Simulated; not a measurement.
Single-point calculation, with input and output: HfS (part 2 of 2)

HfS (slab, 8 atoms in the cell); DFT PBEsol, scalar-relativistic, plane waves, PAW, no spin polarisation; cutoff 420 eV, 12×12×1 k-mesh, Gaussian smearing of 0.1 eV. The structure derives from a Materials Project entry. It belongs to a series of runs on one base structure; here: (0 0 1) slab cut from the bulk.

Geometry of the input (Å; fractional positions):
```
3.3584  0.0000  0.0000
-1.6792  2.9085  0.0000
0.0000  0.0000  26.9262
S  0.6667  0.3333  0.2785
Hf 0.0000  0.0000  0.3418
S  0.6667  0.3333  0.4051
Hf 0.0000  0.0000  0.4684
S  0.6667  0.3333  0.5316
Hf 0.0000  0.0000  0.5949
S  0.6667  0.3333  0.6582
Hf 0.0000  0.0000  0.7215
```

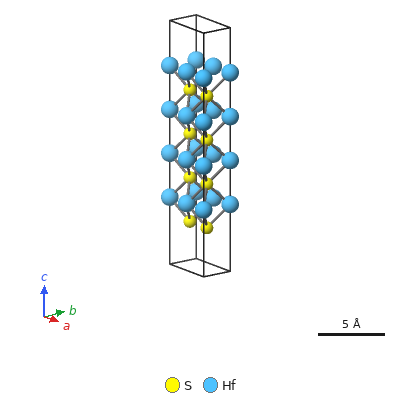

The structure (ball-and-stick view of the 2 × 1 repeat of the cell, with the vacuum cut short, seen slightly off an axis). An atom can appear more than once, as a periodic image.

Output, continued
```
  k-point 0: bands = ["-55.7146", "-55.4673", "-55.4072", "-54.9717", "-24.6337", "-24.4268", "-24.2770", "-24.0986", "-24.0986", "-23.9772", "-23.9772", "-23.9174", "-23.9174", "-23.7589", "-23.5084", "-23.5084", "-9.1533", "-8.5690", "-7.9868", "-5.7803", "-5.7322", "-5.7069", "-5.7069", "-5.6870", "-5.6870", "-5.6391", "-5.5893", "-5.4555", "-5.4555", "-5.4460", "-5.4313", "-5.4313", "-5.4285", "-5.3964", "-5.3964", "-5.3810", "-5.3707", "-5.3707", "-5.3690", "-5.3629", "-5.3093", "-4.9629", "-4.9444", "-4.9444", "-4.9180", "-4.9180", "-4.9012", "-4.8996", "-1.4170", "-0.1629", "1.4443", "3.1198", "3.1198", "3.3685", "3.3719", "3.3719", "3.5061", "3.5061", "4.6622", "5.7575", "5.9328", "5.9328", "6.4669", "7.1518", "7.1518", "7.5390", "7.5390", "7.7772", "8.2966", "8.2966", "8.9454", "9.2463", "9.2727", "9.2727", "9.7461", "9.7461", "10.1614"]
  k-point 1: bands = ["-55.7134", "-55.4660", "-55.4059", "-54.9703", "-24.6288", "-24.4205", "-24.2720", "-24.1236", "-24.1044", "-24.0057", "-23.9836", "-23.9457", "-23.9237", "-23.7534", "-23.5365", "-23.5147", "-9.0609", "-8.5001", "-7.9544", "-5.7328", "-5.7268", "-5.7075", "-5.7070", "-5.6873", "-5.6860", "-5.6368", "-5.5920", "-5.4548", "-5.4539", "-5.4447", "-5.4339", "-5.4318", "-5.4246", "-5.3954", "-5.3949", "-5.3793", "-5.3729", "-5.3720", "-5.3711", "-5.3593", "-5.3123", "-4.9609", "-4.9433", "-4.9430", "-4.9198", "-4.9183", "-4.9026", "-4.8959", "-1.2920", "-0.0723", "1.4902", "2.6892", "2.9960", "3.1287", "3.1916", "3.3074", "3.3971", "3.4834", "4.6331", "5.5937", "5.7552", "5.9205", "6.4149", "6.9758", "7.2865", "7.3595", "7.6364", "7.8878", "8.3184", "8.3763", "9.0307", "9.2842", "9.3353", "9.6612", "9.7122", "9.9653", "10.3255"]
  k-point 2: bands = ["-55.7101", "-55.4624", "-55.4023", "-54.9667", "-24.6155", "-24.4034", "-24.2583", "-24.1912", "-24.1201", "-24.0826", "-24.0222", "-24.0008", "-23.9408", "-23.7384", "-23.6122", "-23.5318", "-8.8006", "-8.3089", "-7.8658", "-5.7286", "-5.7091", "-5.7075", "-5.6876", "-5.6834", "-5.6307", "-5.5990", "-5.5842", "-5.4527", "-5.4495", "-5.4410", "-5.4376", "-5.4331", "-5.4167", "-5.3915", "-5.3907", "-5.3799", "-5.3770", "-5.3740", "-5.3723", "-5.3505", "-5.3202", "-4.9555", "-4.9393", "-4.9392", "-4.9233", "-4.9196", "-4.9100", "-4.8787", "-0.9514", "0.1582", "1.5241", "1.7681", "2.2262", "2.4626", "3.0125", "3.1452", "3.2349", "3.7168", "4.6278", "4.9439", "5.5566", "5.8792", "6.0376", "6.8019", "7.1026", "7.6964", "7.8975", "7.9603", "8.4741", "8.7018", "8.9889", "9.2533", "9.5339", "9.7395", "10.1288", "10.4034", "10.4970"]
  k-point 18: bands = ["-55.6941", "-55.4451", "-55.3850", "-54.9495", "-24.5509", "-24.3652", "-24.3400", "-24.3192", "-24.2859", "-24.2365", "-24.2234", "-24.1909", "-24.1757", "-23.8105", "-23.7670", "-23.6659", "-7.4515", "-7.3376", "-7.2445", "-5.7202", "-5.7150", "-5.7071", "-5.6779", "-5.6569", "-5.6329", "-5.6028", "-5.4505", "-5.4371", "-5.4264", "-5.4257", "-5.4185", "-5.4036", "-5.3890", "-5.3859", "-5.3787", "-5.3645", "-5.3588", "-5.3581", "-5.3273", "-5.3263", "-5.0408", "-4.9487", "-4.9386", "-4.9289", "-4.9247", "-4.9057", "-4.9042", "-4.3971", "-0.2403", "-0.1913", "0.2683", "0.5680", "0.6352", "0.6806", "1.1750", "1.4560", "1.7170", "3.2233", "3.8749", "4.5975", "6.5760", "6.6807", "6.7695", "6.8784", "6.9977", "8.1299", "8.8730", "9.0770", "9.2974", "9.3303", "10.0137", "10.1589", "10.3160", "10.6422", "10.8681", "11.0483", "11.6596"]
```

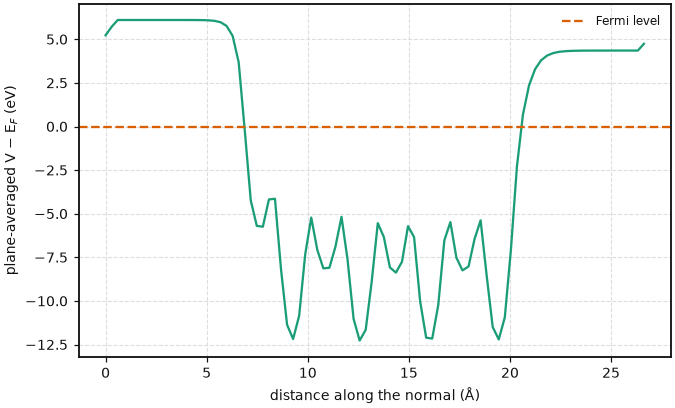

Plane average of the electrostatic potential energy of an electron across the cell, from the Fermi level. The vacuum level lies 4.35 eV above the Fermi level on the upper side and 6.11 eV on the lower.

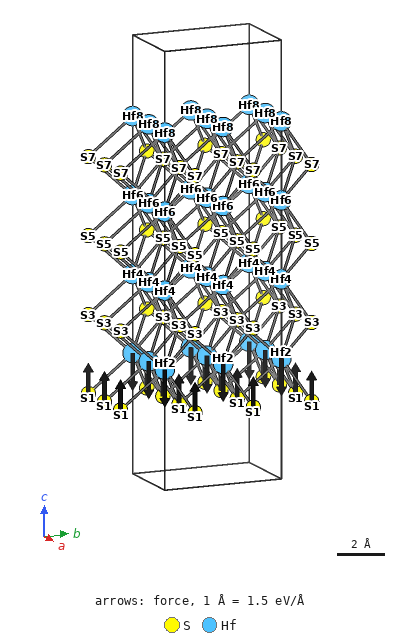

Forces on the atoms as black arrows (ball-and-stick view of the 2 × 2 repeat of the cell, with the vacuum cut short, seen slightly off an axis; bonded neighbours outside the cell are drawn too; atoms are numbered from 1 in the order of the input); the smallest are left out. The largest act on Hf2 (2.47 eV/Å); S1 (2.01 eV/Å). The geometry is not a stationary point of this energy.

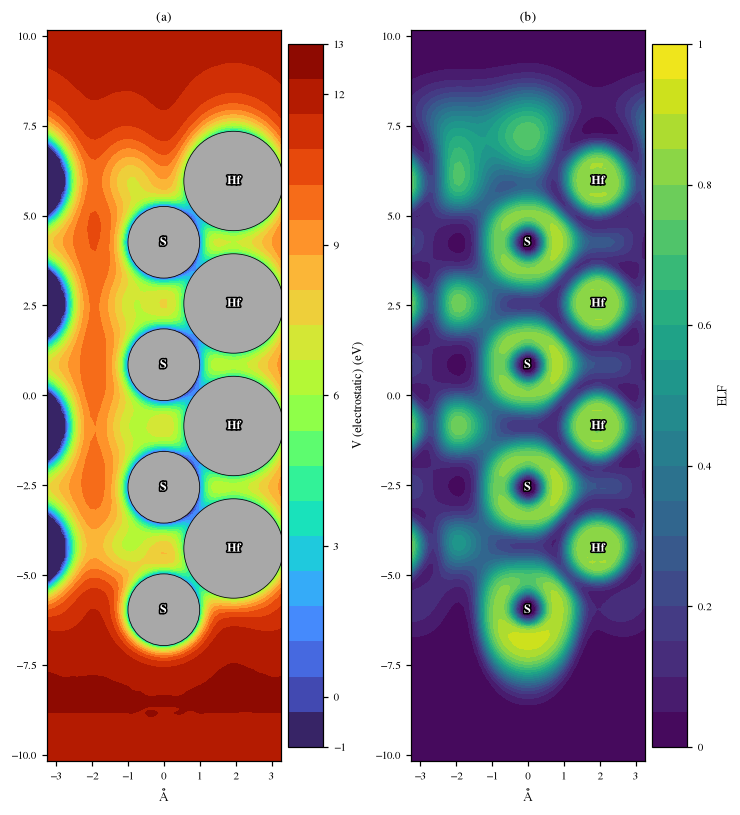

(a) electrostatic potential (local pseudopotential plus Hartree) felt by an electron; (b) electron localisation function on the (110) plane of the calculation cell, a cut from vacuum to vacuum. Grey discs, where drawn, cover atomic cores. Hf–S (2.58 Å): the ELF is about 0.30 at the midpoint (no shared pair; the contact is polar). The strong features right at Hf lie inside the PAW spheres (semicore, d or f shells) and say nothing about bonding. In a PAW calculation such maps are meaningful between the atoms, not at the nuclei.

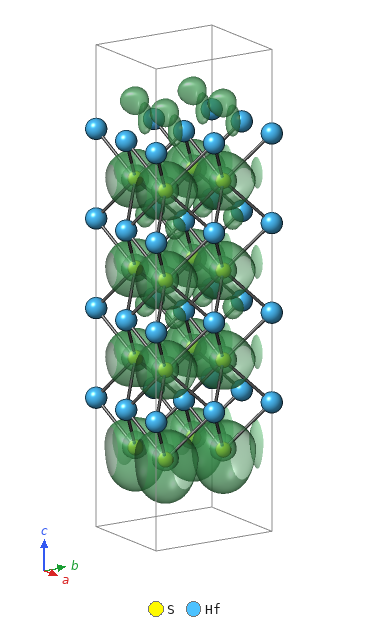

Isosurface of the electron localisation function at 0.65 (green), seen slightly off an axis. Only the valence region is drawn (cores and ρ < 0.01 e/Å³ removed). Sticks mark near contacts. Along the contacts the grid gives the following. Hf–S (2.58 Å): the ELF is about 0.30 at the midpoint (no shared pair; the contact is polar).

Key numbers

- outcome: converged
- electrons treated: 128
- free energy: −65941.8609 eV
- work function, top face: 4.35 eV
- work function, bottom face: 6.11 eV
- Fermi energy: 6.770 eV
- gap on the k-point mesh: none (metallic)
- work function (upper face): 4.35 eV
- largest force (length of the vector): 2.470 eV/Å
- wall time: 64 s
- peak memory: 0.67 GiB

The program warns: the exchange-correlation potential is rough where the density is thin. Spin–orbit coupling is left out, which matters for Hf.

Hardware: one thread of Intel Xeon Platinum 8259CL (Skylake/Cascade Lake). The host was shared with other jobs. The program was a development build.
